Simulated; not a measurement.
The input:

```yaml
crystal:
  lattice:
    - [2.81056302, 0.0, 0.0]
    - [0.0, 2.81056302, 0.0]
    - [0.0, 0.0, 2.81056302]
  atoms:
    - { symbol: Se, position: [0.0, 0.0, 0.0] }
hamiltonian:
  xc: pbe
  pseudopotentials: { kind: paw }
kpoints:
  mp_grid: { grid: [9, 9, 9] }
  band_path:
    path:
      - [[0.0, 0.0, 0.0], [0.0, 0.5, 0.0], [0.5, 0.5, 0.0], [0.0, 0.0, 0.0], [0.5, 0.5, 0.5], [0.0, 0.5, 0.0]]
      - [[0.5, 0.5, 0.0], [0.5, 0.5, 0.5]]
    npoints: 14
scf:
  occupations: { method: fermi_dirac, width: 0.05 }
  n_extra_bands: 6
output:
  forces: true
  stress: true
  eigenvalues: true
  fatbands: false
```

System: simple cubic Se, space group Pm-3m, 1 atom in the cell.

Computed with an electronic-structure code: PBE, built-in PAW, no spin polarisation, no spin-orbit coupling, 9×9×9 k mesh, 420 eV cutoff, Fermi-Dirac smearing of 0.05 eV.

What will the band structure look like? The path is Γ–X–M–Γ–R–X|M–R.

A metal: 3 bands cross the Fermi level along this path. Bands cross the Fermi level on every line of the path. At R the nearest levels lie 3.39 eV below and 5.81 eV above the Fermi level.

Spin-orbit coupling is left out, which matters for Se. The k mesh is thin for a metal, so its Fermi level is uncertain. This isn't the form of Se at room conditions, which is trigonal, of chains.

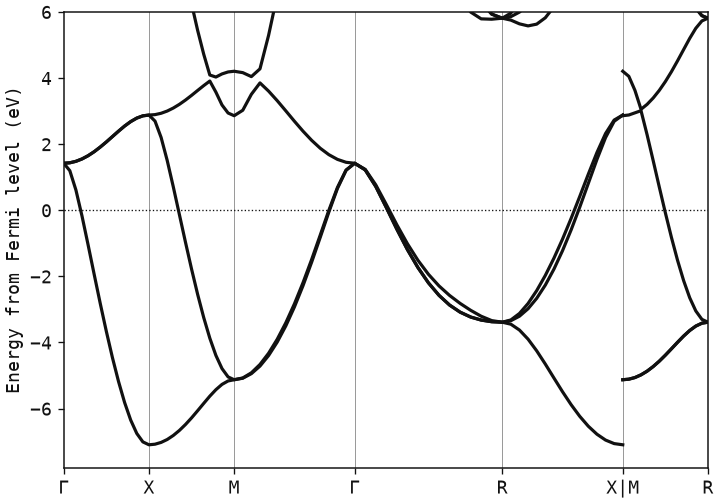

Band structure. Energies are counted from the Fermi level.

Cost: the PBE band structure behind this took 0.84 s of wall time on 2 threads of Arm Neoverse V1, with a peak memory of 0.25 GiB. The command was `dft run input.yaml --threads 2 --pin off --max-ram 5632MiB --backend cpu --events-out ev --progress --plain --runs-dir out`. The host was shared with other jobs. The program was a development build.
